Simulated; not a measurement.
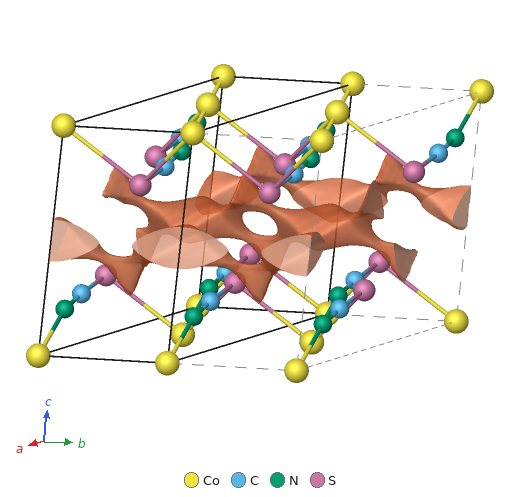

Bond-valence mismatch map for Li+ in CoC2S2N2 (C2/m): the orange surface encloses the points where |V − 1| < 0.25 v.u. (1×2×1 cells, view slightly off an axis). Pale faces close the region where the drawn box cuts it.

At each point the valence sum V of a Li+ ion is computed from the anions within 5 Å (s = exp((R0 − d)/b), R0 fitted to published crystal structures with b = 0.37 Å; R0: Li+–N 1.616 Å, Li+–S 1.950 Å). Points too close to the other cations are excluded (2.0 Å from Co, 2.0 Å from C). Li+ is a guest here, not part of the formula. This is an empirical screen for pathways, not an energy calculation.

Origin of the cell: the input geometry of an electronic-structure calculation (not necessarily at equilibrium).

```
CELL_PARAMETERS angstrom
10.59590 0.00000 0.00000
0.00000 3.72504 0.00000
-1.68529 0.00000 5.93119
ATOMIC_POSITIONS crystal
Co 0.00000 0.00000 0.00000
C 0.76443 0.00000 0.21862
C 0.73557 0.50000 0.78138
N 0.86195 0.00000 0.17294
N 0.63805 0.50000 0.82706
S 0.61852 0.00000 0.26806
S 0.88148 0.50000 0.73194
Co 0.50000 0.50000 0.00000
C 0.26443 0.50000 0.21862
C 0.23557 0.00000 0.78138
N 0.36195 0.50000 0.17294
N 0.13805 0.00000 0.82706
S 0.11852 0.50000 0.26806
S 0.38148 0.00000 0.73194
```

Question: How are the low-mismatch regions connected?

Answer: The regions form one-dimensional channels along [010].

Question: At which mismatch do paths open?

Answer: From a mismatch of about 0.20 v.u. the regions form one-dimensional channels along [010]. From a mismatch of about 0.60 v.u. the regions form a two-dimensional network in layers parallel to (001). No third dimension opens below 0.7 v.u. These are grid estimates, good to about 0.1 v.u.

Run time: the run behind this (7 atoms in its input) took 12 s of wall time on 2 threads (processor not recorded). The program was a development build.
